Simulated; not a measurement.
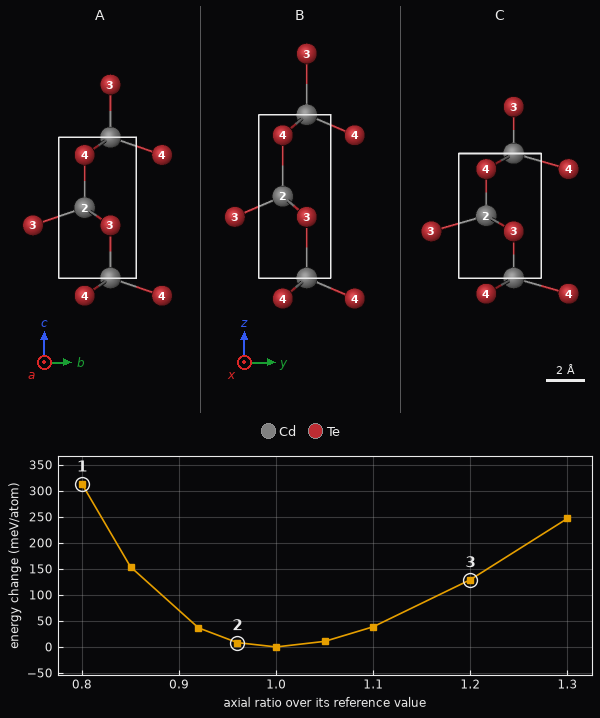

Energy scan for solid CdTe (P6_3mc), in which the ratio of the cell's length along z to its lengths across, counted as 1 for the reference, is changed at fixed volume (a c/a path), with the atoms kept at their fractional coordinates. x, y and z are the Cartesian axes of the input. The frames are shuffled; the numbered points of the plot belong to them. A ball-and-stick model of the cell of the calculation, seen along the a axis.

The calculation used DFT PBE, scalar-relativistic, plane waves, PAW. Settings: plane-wave cutoff 420 eV; k-point mesh 6 × 6 × 4; occupations gaussian; smearing width 0.05 eV; no spin polarisation. Energies (free energies at the smearing named) are counted from the relaxed crystal.

Match the frames to the points.

Answer. Point 1 is frame C (the relative ratio 0.80, 313 meV/atom); 2 is frame A (the relative ratio 0.96, 8 meV/atom); 3 is frame B (the relative ratio 1.20, 129 meV/atom). The lowest computed point lies at the relative ratio 1.00 (0 meV/atom). At the ends of the scan the energy is 313 meV/atom (0.80) and 247 meV/atom (1.30). The distortion keeps the space group P6_3mc. At the relative ratio 1.30 the cell of the drawing goes a 4.677 → 4.285 Å, b 4.677 → 4.285 Å, c 7.665 → 9.131 Å.

Cost: 9 of the runs behind this (PBE single point; inputs of 4 atoms) took 8.4 to 14 s of wall time each (median 9.3 s), on one thread of Intel Xeon Platinum 8259CL (Skylake/Cascade Lake). Launch command: `dft run input.yaml --threads 1 --pin off --max-ram 2560MiB --backend cpu --events-out ev --progress --plain --runs-dir out`. The hosts were shared with other jobs. The program was a development build.
